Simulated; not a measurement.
Consider Sb2Au.

Space group Fm-3m; the calculation finds a residual pressure of about 9 GPa at this fixed cell.

The calculation's input:

```
crystal:
  lattice:
    - [0.0, 3.328, 3.328]
    - [3.328, 0.0, 3.328]
    - [3.328, 3.328, 0.0]
  atoms:
    - { symbol: Sb, position: [0.25, 0.25, 0.25] }
    - { symbol: Sb, position: [0.75, 0.75, 0.75] }
    - { symbol: Au, position: [0.0, 0.0, 0.0] }
basis:
  ecutwfc: 420
  fft_grid_basis: typed
kpoints:
  mp_grid: { grid: [10, 10, 10] }
hamiltonian:
  xc: pbe
  pseudopotentials: { kind: paw }
scf:
  occupations: { method: gaussian, width: 0.05 }
output:
  forces: true
  stress: true
  eigenvalues: true
  bader: true
  write_density: true
  volumetric_format: npy
  elf: true
```

Command:

```sh
dft run input.yaml --threads 1 --pin off --max-ram 2560MiB --backend cpu --events-out ev --progress --plain --runs-dir out
```

The picture shows the conventional cell (a = 6.66 Å, b = 6.66 Å, c = 6.66 Å, α = 90.00°, β = 90.00°, γ = 90.00°).

Theory: DFT PBE, scalar-relativistic, plane waves, PAW.

**Predict the deformation density (crystal less neutral atoms): where will charge gather?**

Au–Sb (2.88 Å): Δρ is +0.05 e/Å³ at the midpoint.
Sb–Sb (3.33 Å): Δρ is +0.008 e/Å³ at the midpoint.
Over the whole cell, outside the masked cores, the largest gain, 0.05 e/Å³, lies 1.4 Å from an antimony nucleus and 1.5 Å from a gold one, and the largest loss lies at the edge of the masked core of Au.
The rearranged charge, half the integral of |Δρ|, is about 0.19 e an atom.
Bader charges: Sb +0.35 and Au −0.70 e.

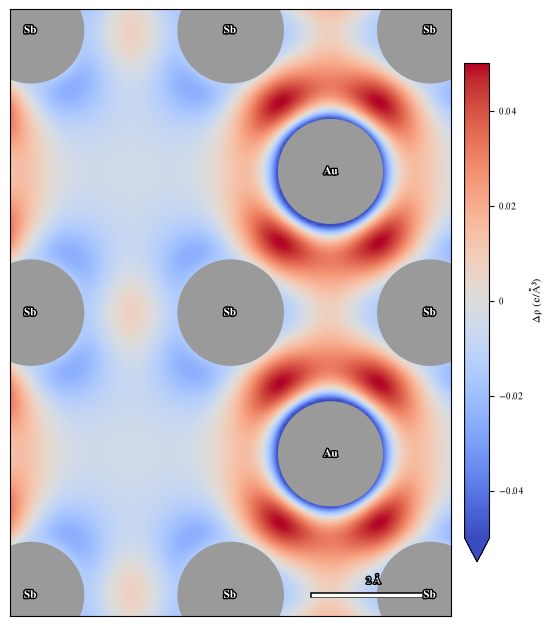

Computed deformation density: a map on the (101) plane of the conventional cell, with grey discs over the atomic cores.

Cores are masked to 0.9 Å (Sb) and 0.9 Å (Au).

In a PAW calculation such maps are meaningful between the atoms, not at the nuclei.

Run time: the run behind this (3 atoms in its input) took 31 s (wall time) on one thread of Arm Neoverse N1, with a peak memory of 0.38 GiB. The host was shared, and the program was a development build.
